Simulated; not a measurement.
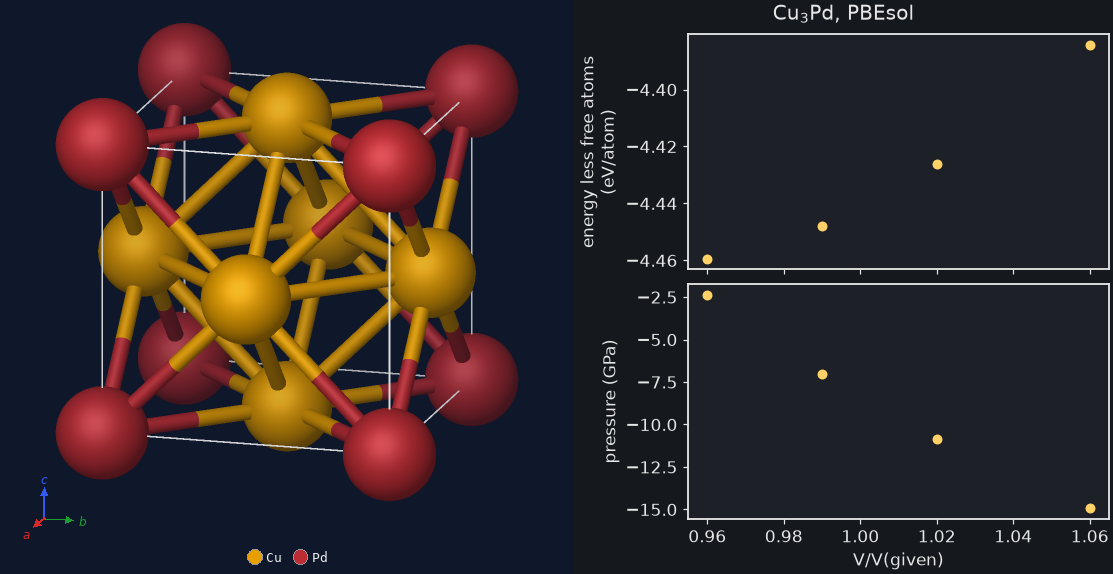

The picture above shows the energy less free atoms and pressure against V/V(given) for Cu₃Pd, space group Pm-3m (No. 221). The conventional cell is drawn beside the plot.

Structure:
```yaml
crystal:
  lattice:
    - [3.72200, 0.00000, 0.00000]
    - [0.00000, 3.72200, 0.00000]
    - [0.00000, 0.00000, 3.72200]
  atoms:
    - { symbol: Cu, position: [0.00000, 0.50000, 0.50000] }
    - { symbol: Cu, position: [0.50000, 0.00000, 0.50000] }
    - { symbol: Cu, position: [0.50000, 0.50000, 0.00000] }
    - { symbol: Pd, position: [0.00000, 0.00000, 0.00000] }
```

Calculation: periodic Kohn-Sham DFT of a crystal at fixed atoms, scaled to the stated factor times the given cell; pressure positive in compression, energy less spherical unpolarised free atoms. Level: PBEsol.

```tsv
setting	value
method	all-electron LAPW
relativity	scalar
k mesh	9×9×9
occupations	Fermi–Dirac
smearing width	0.05 eV
basis error target	0.5 (meV/atom)
nucleus	Gaussian
```

V(given) is 12.89 Å³/atom.

Give the values behind the plot as a table.

| V/V(given) | energy less free atoms (eV/atom) | pressure (GPa) |
| --- | --- | --- |
| 0.96 | −4.4594 | −2.3 |
| 0.99 | −4.4479 | −7.0 |
| 1.02 | −4.4262 | −10.9 |
| 1.06 | −4.3844 | −14.9 |

Note: the volumes run don't bracket the minimum of the energy, so any equilibrium value is extrapolated.

Run times: 4 timed runs behind this (inputs of 4 atoms) took 28 to 29 s of wall time each, on one thread of Intel Xeon 6975P-C (Granite Rapids). Launch command: `dft run input.yaml --threads 1 --pin off --max-ram 4096MiB --backend cpu --events-out ev --progress --plain --runs-dir out`. The hosts were shared, so the times are rough. The program was a development build.
